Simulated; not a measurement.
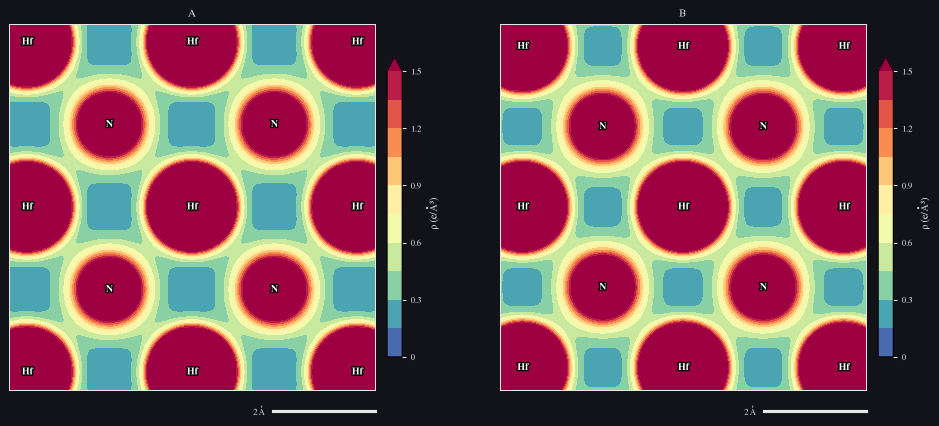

HfN. The valence electron density of two cells that differ in size, on the (110) plane of each (indices in the axes of the calculation cell), at one length scale and on one colour scale; one has 11.0 and the other 11.9 Å³ an atom.

Method: Kohn-Sham DFT of a periodic cell, LDA, built-in PAW.

Core electrons are frozen (PAW), and the valence fields are smoothed inside the atomic spheres.

The larger cell:

```xyz
2
Lattice="0.0000 2.2857 2.2857 2.2857 0.0000 2.2857 2.2857 2.2857 0.0000" Properties=species:S:1:pos:R:3 pbc="T T T"
Hf    0.0000    0.0000    0.0000
N     2.2857    2.2857    2.2857
```

The smaller cell: a = 3.147 Å, b = 3.147 Å, c = 3.147 Å, α = 60.00°, β = 60.00°, γ = 60.00°.

Which is the denser cell? Describe the effect of the change.

Answer. Panel B is the smaller cell, by 8 % in volume. From the larger cell to the smaller, the shortest Hf–N contact goes from 2.29 to 2.23 Å, and the density at its midpoint from 0.49 to 0.56 e/Å³; the pressure goes from −18 to 3.5 GPa.

Two timed runs behind this (LDA single point; inputs of 2 atoms) took 1.1 s of wall time each, on 2 threads of AMD EPYC 7R13 (Zen 3). Launch command: `dft run input.yaml --threads 2 --pin off --max-ram 5632MiB --backend cpu --events-out ev --progress --plain --runs-dir out`. The hosts were shared, so the times are rough. The program was a development build.
